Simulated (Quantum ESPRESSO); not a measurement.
# Energy of HfO₂ along an even scaling of the cell

System: HfO₂ (6 atoms in the cell).
Method: Kohn-Sham DFT of a periodic cell, LDA, GBRV 1.5 LDA, no spin polarisation (Quantum ESPRESSO 7.5).

The 7 runs differ only in the geometry, by an even scaling of the cell at fixed fractional positions. The structure derives from a Materials Project entry.

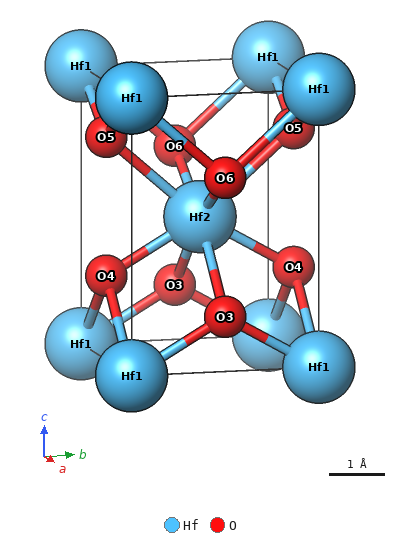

Figure 1. The structure of run 4 (ball-and-stick view of the cell of the calculation, seen slightly off an axis; atoms are numbered from 1 in the order of the input).

## Input of run 4
```
&CONTROL
  calculation = 'scf'
  prefix = 'pwscf'
  outdir = './tmp'
  pseudo_dir = './pseudo'
  tstress = .true.
  disk_io = 'nowf'
/
&SYSTEM
  ibrav = 0
  nat = 6
  ntyp = 2
  ecutwfc = 45
  ecutrho = 360
  nbnd = 33
  occupations = 'smearing'
  smearing = 'fd'
  degauss = 0.00367493
/
&ELECTRONS
  conv_thr = 1.2d-09
  electron_maxstep = 120
  mixing_beta = 0.5
/
ATOMIC_SPECIES
Hf   178.4900 hf_lda_v1.uspp.F.UPF
O     15.9990 o_lda_v1.2.uspp.F.UPF
CELL_PARAMETERS angstrom
   3.5580193300    0.0000000000    0.0000000000
   0.0000000000    3.5580193300    0.0000000000
   0.0000000000    0.0000000000    5.1718612100
ATOMIC_POSITIONS crystal
Hf     0.0000000000    0.0000000000    0.0000000000
Hf     0.5000000000    0.5000000000    0.5000000000
O      0.0000000000    0.5000000000    0.1972078800
O      0.5000000000    0.0000000000    0.3027921200
O      0.5000000000    0.0000000000    0.8027921200
O      0.0000000000    0.5000000000    0.6972078800
K_POINTS automatic
8 8 5 0 0 0
```

Command:
```bash
OMP_NUM_THREADS=1 mpirun -n 2 pw.x -nk 2 -in pw.in > pw.out
```

Lattice vectors (Å) and fractional positions of run 4:
```
   3.558019    0.000000    0.000000
   0.000000    3.558019    0.000000
   0.000000    0.000000    5.171861
Hf  0.000000  0.000000  0.000000
Hf  0.500000  0.500000  0.500000
O   0.000000  0.500000  0.197208
O   0.500000  0.000000  0.302792
O   0.500000  0.000000  0.802792
O   0.000000  0.500000  0.697208
```

Run 3 differs from it as follows:
```diff
-   3.5580193300    0.0000000000    0.0000000000
-   0.0000000000    3.5580193300    0.0000000000
-   0.0000000000    0.0000000000    5.1718612100
+   3.5341392861    0.0000000000    0.0000000000
+   0.0000000000    3.5341392861    0.0000000000
+   0.0000000000    0.0000000000    5.1371496862
```

## Results, with one run withheld

| run | volume per atom (Å³) | free energy per atom, from the lowest run given (meV) | pressure (GPa) | gap on the mesh (eV) |
| --- | --- | --- | --- | --- |
| 1 | 10.257 | 11.64 | 11.47 | 4.80 |
| 2 | 10.476 | 0.00 | 4.88 | 4.73 |
| 3 | 10.694 | ? | ? | ? |
| 4 | 10.912 | 1.45 | −6.35 | 4.59 |
| 5 | 11.130 | 12.89 | −11.12 | 4.51 |
| 6 | 11.349 | 30.50 | −15.41 | 4.44 |
| 7 | 11.567 | 53.66 | −19.26 | 4.36 |

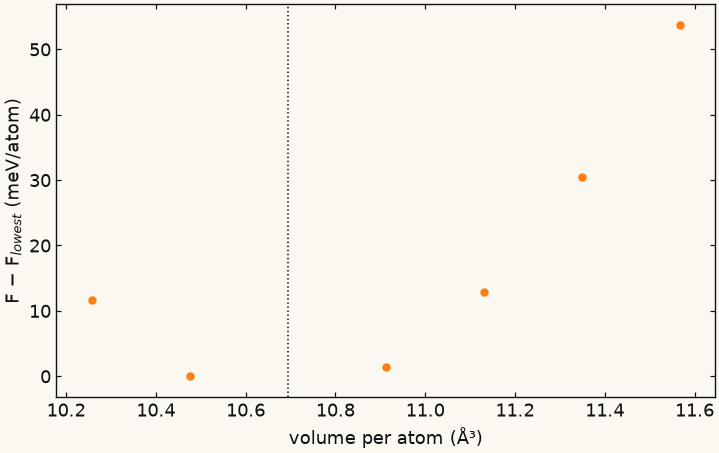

Figure 2. Free energy per atom of the runs given; the dotted line marks run 3.

Estimate the energy of run 3 from the others.

A cubic polynomial in V^(−2/3) (the Birch–Murnaghan form), fitted to the 6 runs given, misses them by at most 0.03 meV per atom. With x = V^(−2/3) − 0.20302 Å⁻², it reads F = 2.2263 − 3228.2 x + 4.8541e+05 x² + 2.6436e+05 x³ (meV per atom). At run 3 it gives −3.08 meV per atom, and the run itself gives −3.09. The slope of the fit gives a pressure −dF/dV of −0.64 GPa there, and the run prints −1.03 GPa. The two needn't agree exactly: the fit is approximate, and the printed stress carries an error of its own. The fit has its minimum at 10.669 Å³ per atom, where V d²F/dV² gives 277 GPa. Cell shape and fractional positions are held, so this is the stiffness under even scaling; the relaxed bulk modulus wasn't computed. The gap on the mesh goes, without turning, from 4.80 eV in run 1 to 4.36 eV in run 7; run 3 has 4.66 eV. These are gaps of this functional on this mesh, which can miss the band edges; they aren't the measured gap.

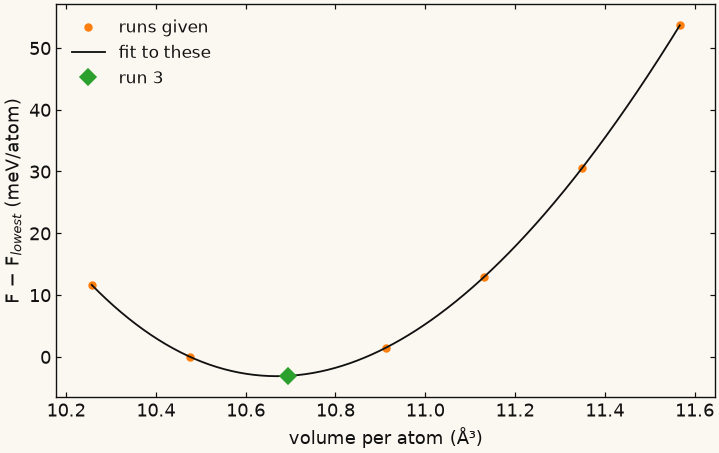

Figure 3. The fit and the withheld run.

## Some lines of the output (run 3)
```
[...]
     total energy              =    -447.02113119 Ry
     total energy              =    -447.27197662 Ry
     total energy              =    -447.31867366 Ry
     total energy              =    -447.32455025 Ry
     total energy              =    -447.32466054 Ry
     total energy              =    -447.32470001 Ry
     total energy              =    -447.32470150 Ry
     total energy              =    -447.32470235 Ry
     total energy              =    -447.32470236 Ry
     the Fermi energy is    14.2242 ev
!    total energy              =    -447.32470236 Ry
     The total energy is F=E-TS. E is the sum of the following terms:
     Computing stress (Cartesian axis) and pressure
          total   stress  (Ry/bohr**3)                   (kbar)     P=      -10.31
```

Notes on the run: negative rho. Spin–orbit coupling is left out, which matters for Hf.

Run times: 7 timed runs behind this (LDA single point; inputs of 6 atoms) took 39 to 44 s of wall time each (median 42 s), on 2 MPI ranks of Arm Neoverse V1. The hosts were shared with other jobs, which can slow a run.
